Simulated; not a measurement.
Cell and atoms:

```
CELL_PARAMETERS angstrom
3.53552 0.00870 0.00610
0.00870 3.54725 -0.00610
0.00610 -0.00610 3.59491
ATOMIC_POSITIONS crystal
C 0.74945 0.22289 0.27711
C 0.01795 0.48205 0.00055
C 0.24945 0.72289 0.27711
C 0.51795 0.98205 0.00055
C 0.24945 0.22289 0.77711
C 0.51795 0.48205 0.50055
C 0.74945 0.72289 0.77711
C 0.01795 0.98205 0.50055
```

What would you see if this were drawn?

The element is carbon. Strictly the space group is P-1 (No. 2, within 0.01 Å). It is a distorted form of a face-centred cubic structure, space group Fd-3m (No. 227) within 0.25 Å: diamond. The cell holds eight atoms. Each C atom is coordinated by four C in a distorted tetrahedral arrangement at 1.46 to 1.66 Å. The bonds build a three-dimensional framework.

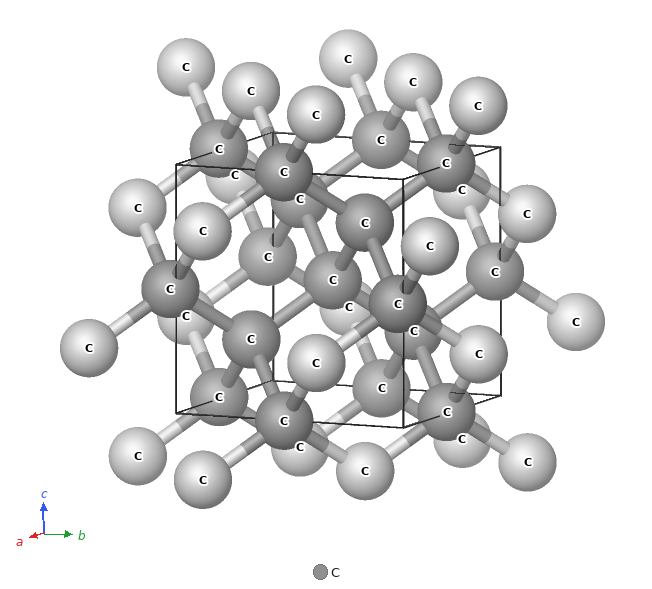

Ball-and-stick drawing of the structure, looking slightly off an axis. The lines enclose the drawn cell (a repeat of the simulation cell); boundary atoms appear with their images. Neighbours across the faces are drawn wherever a bond reaches them, in fainter colours. Colours: carbon grey.

The structure was taken from a structure as deposited in the Crystallography Open Database. The cell was then strained or its atoms displaced on purpose. It was run through an electronic-structure code as a DFT input.

At this level of theory the cell isn't at rest (compressed, at 10 GPa and force components up to 3.2 eV/Å), so its distances can differ from those at equilibrium, the more so the softer the solid.

The PBE single point behind this (2 atoms in its input) took 2.8 s on one thread (processor not recorded). The command was `dft run input.yaml --threads 1 --pin off --max-ram 1331MiB --backend cpu --events-out ev --progress --plain --runs-dir out`. The program was a development build.
